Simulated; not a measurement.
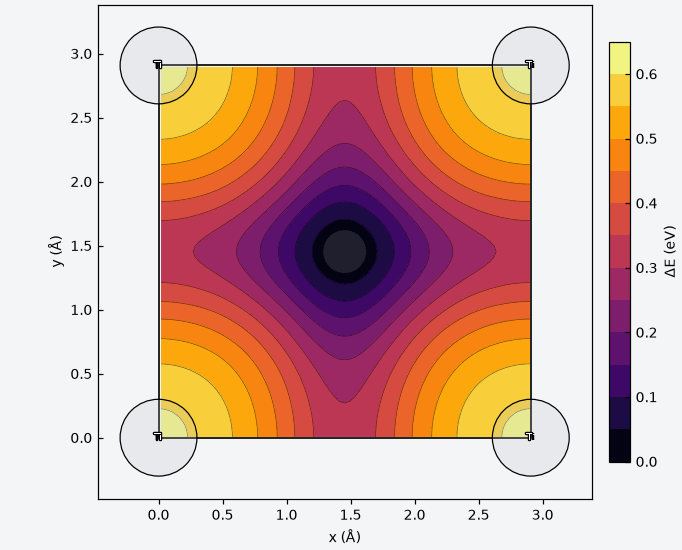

Cl on a Ti(100) slab cut from the Fm-3m phase, its upper half relaxed before the scan (12 atoms of substrate and one adsorbate in a 2 × 2 cell). 
- Cl is moved over the surface cell; relaxed at each place: the height of the adsorbate's atoms; substrate rigid; the origin of the map has the adsorbate above Ti9.
- Places are given modulo a cell vector. The map is drawn in real space over the plane of the surface.
- Grid: 6 × 6 points; 10 points were computed and 26 follow by symmetry.
- Places are given in fractions of the 1 × 1 surface cell.
- Energies are in eV, from the lowest grid point.
- Computed with DFT PBE, scalar-relativistic, plane waves, PAW. Settings: cutoff 420 eV, k-mesh 5×5×1, gaussian smearing 0.1 eV, no spin polarisation.

Drawn: filled contours, labelled circles for the atoms of the top layer and small ones for the second layer, the outline of one cell of the plane. Between grid points the surface is interpolated.

The lowest grid point is at a fourfold hollow over a second-layer Ti atom, (3/6, 3/6) of the cell vectors. It is the only kind of minimum in the scanned range. The highest grid point, the top site over a surface Ti atom, (0/6, 0/6) of the cell vectors, lies 0.609 eV above the lowest. On the interpolated surface the easiest way out of the lowest well to its copy in the next cell or period passes a barrier of about 0.31 eV. At the lowest point the adsorbate has 4 Ti at 2.67 Å as nearest neighbours, at the highest 1 Ti at 2.31 Å. Its relaxed height above the top atom is 1.70 Å at the lowest and 2.31 Å at the highest point.

The system is changed to Cl on a Cu(100) slab cut from the Fm-3m phase, its upper half relaxed before the scan (12 atoms of substrate and one adsorbate in a 2 × 2 cell); all else is set up alike.

What does this change do to the map?

Answer. The lowest place stays at a fourfold hollow over a second-layer Cu atom, (3/6, 3/6) of the cell vectors. The span from the lowest to the highest grid point shrinks from 0.609 to 0.421 eV. The easiest pass out of the lowest well goes from about 0.31 to about 0.097 eV on the interpolated surfaces. In the new map: at the lowest point the adsorbate has 4 Cu at 2.50 Å as nearest neighbours, at the highest 1 Cu at 2.16 Å. Its relaxed height above the top atom is 1.72 Å at the lowest and 2.16 Å at the highest point.

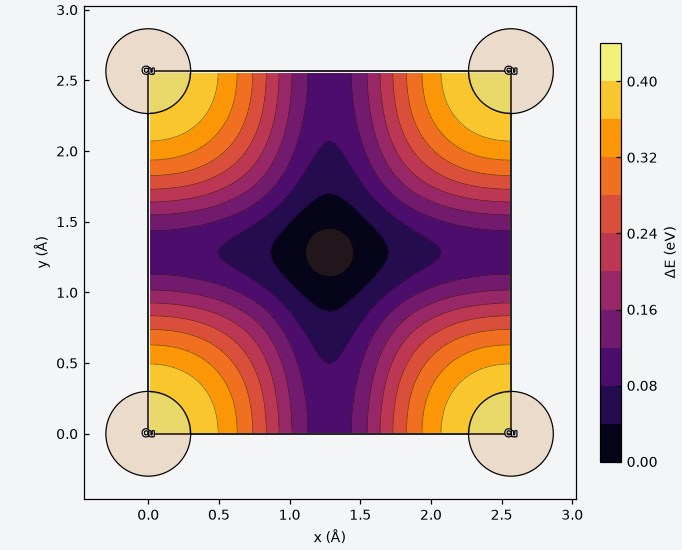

The map after the change, on a colour scale of its own. The picture shows filled contours, labelled circles for the atoms of the top layer and small ones for the second layer, the outline of one cell of the plane. Between grid points the surface is interpolated.

PAW datasets: the set soft_1.

Timing: of two timed runs behind this (inputs of 13 atoms), the shorter took 7.4 min of wall time and the longer 11 min, on 4 to 8 threads of Arm Neoverse N1 or Arm Neoverse V2. Launch command of the longer: `dft run input.yaml --threads 8 --pin off --max-ram 22528MiB --backend cpu --events-out ev --progress --plain --runs-dir out`. The hosts were shared, and the program was a development build.
